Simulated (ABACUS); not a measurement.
## Energy of I along an even scaling of the cell

System: I (1 atom in the cell).
Method: Kohn-Sham DFT of a periodic cell, TPSS, SG15 ONCV 1.2 PBE, no spin polarisation (ABACUS 3.10.1).

The 7 runs differ only in the geometry, by an even scaling of the cell at fixed fractional positions. The structure derives from a Materials Project entry.

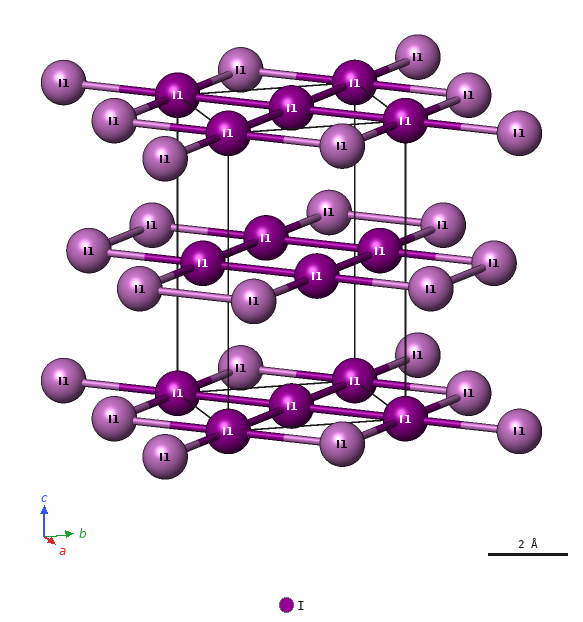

Figure 1. The structure of run 4 (ball-and-stick view of the cell 4 times as large as that of the calculation, set on its symmetry axes, seen slightly off an axis; neighbours outside the cell are drawn fainter; atoms are numbered from 1 in the order of the input).

**Input file of run 4**
```
INPUT_PARAMETERS
suffix              I
calculation         scf
basis_type          pw
pseudo_dir          ./
symmetry            1
dft_functional      MGGA_X_TPSS+MGGA_C_TPSS
ecutwfc             82
pseudo_rcut         10
nspin               1
nbands              13
ks_solver           dav
smearing_method     fd
smearing_sigma      0.00367493
scf_thr             1e-08
scf_nmax            100
mixing_type         broyden
mixing_beta         0.7
cal_force           1
cal_stress          1
mixing_tau          1
kpar                4
```

**File STRU of run 4**
```
ATOMIC_SPECIES
I 126.9045 I_ONCV_PBE-1.2.upf

LATTICE_CONSTANT
8.6356380396

LATTICE_VECTORS
0.0000000000 0.5176614556 0.8555855407
0.4797263979 0.0000000000 0.8555855407
0.4797263979 0.5176614556 0.0000000000

ATOMIC_POSITIONS
Cartesian

I
0.0
1
0.0000000000 0.0000000000 0.0000000000 1 1 1
```

**File KPT of run 4**
```
K_POINTS
0
Gamma
6 6 6 0 0 0
```

Command:
```bash
OMP_NUM_THREADS=1 mpirun -np 4 abacus > log
```

Lattice vectors (Å) and fractional positions of run 4:
```
   0.000000    2.365600    3.909840
   2.192245    0.000000    3.909840
   2.192245    2.365600    0.000000
I   0.000000  0.000000  0.000000
```

Run 6 differs from it as follows:
```diff
-8.6356380396
+8.7492778878
-0.0000000000 0.5176614556 0.8555855407
+0.0000000000 0.5176614555 0.8555855407
-0.4797263979 0.5176614556 0.0000000000
+0.4797263979 0.5176614555 0.0000000000
```

**Results, with one run withheld**

```csv
run,volume per atom (Å³),"free energy per atom, from the lowest run given (meV)",pressure (GPa)
1,38.120,19.96,2.19
2,38.931,10.44,1.50
3,39.742,4.26,0.90
4,40.553,0.94,0.37
5,41.364,0.00,−0.10
6,42.175,?,?
7,42.986,4.86,−0.87
```

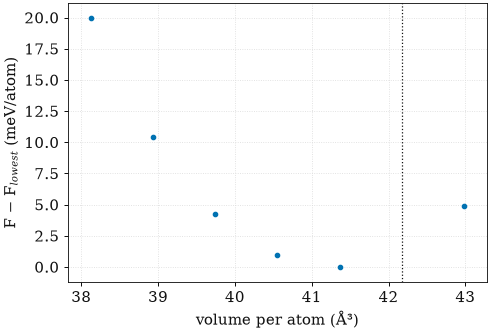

Figure 2. Free energy per atom of the runs given; the dotted line marks run 6.

Estimate the energy of run 6 from the others.

A cubic polynomial in V^(−2/3) (the Birch–Murnaghan form), fitted to the 6 runs given, misses them by at most 0.06 meV per atom. With x = V^(−2/3) − 0.08517 Å⁻², it reads F = 1.8959 + 2687.6 x + 9.7416e+05 x² + 6.7557e+06 x³ (meV per atom). At run 6 it gives 1.46 meV per atom, and the run itself gives 1.45. The slope of the fit gives a pressure −dF/dV of −0.48 GPa there, and the run prints −0.51 GPa. The fit has its minimum at 41.244 Å³ per atom, where V d²F/dV² gives 22.9 GPa. Cell shape and fractional positions are held, so this is the stiffness under even scaling; the relaxed bulk modulus wasn't computed and can be far lower in a crystal of layers, chains or molecules like this one.

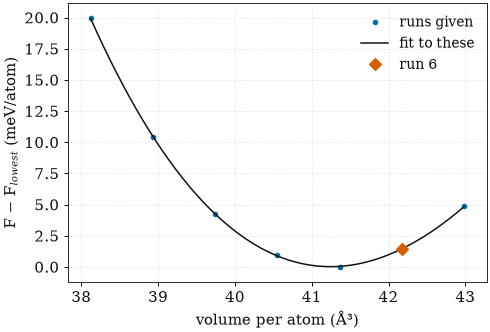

Figure 3. The fit and the withheld run.

**Some lines of the output (run 6)**
```
[...]
                          Volume (Bohr^3) = 284.61
                             Volume (A^3) = 42.1747
 E_Fermi        0.4434459385         6.0333915185
 E_Fermi        0.4384499459         5.9654175526
 E_Fermi        0.4423355189         6.0182834848
 E_Fermi        0.4426889583         6.0230922744
 E_Fermi        0.4425648494         6.0214036858
 E_KS(sigma->0) -198.4420617291      -2699.9427623829
 E_Fermi        0.4426570412         6.0226580203
 final etot is -2699.9477168 eV
 EFERMI = 6.0226580203 eV
 TOTAL-PRESSURE: -5.106941 KBAR
 !FINAL_ETOT_IS -2699.9477168323842307 eV
```

Notes: The cell holds an odd number of electrons but the run has no spin polarisation, so it comes out as a metal.

Time and hardware: 7 timed runs behind this (TPSS equation of state) took 25 to 31 s of wall time each (median 28 s), on 4 MPI ranks of AMD EPYC 9R14 (Zen 4). The hosts were shared with other jobs, which can slow a run.
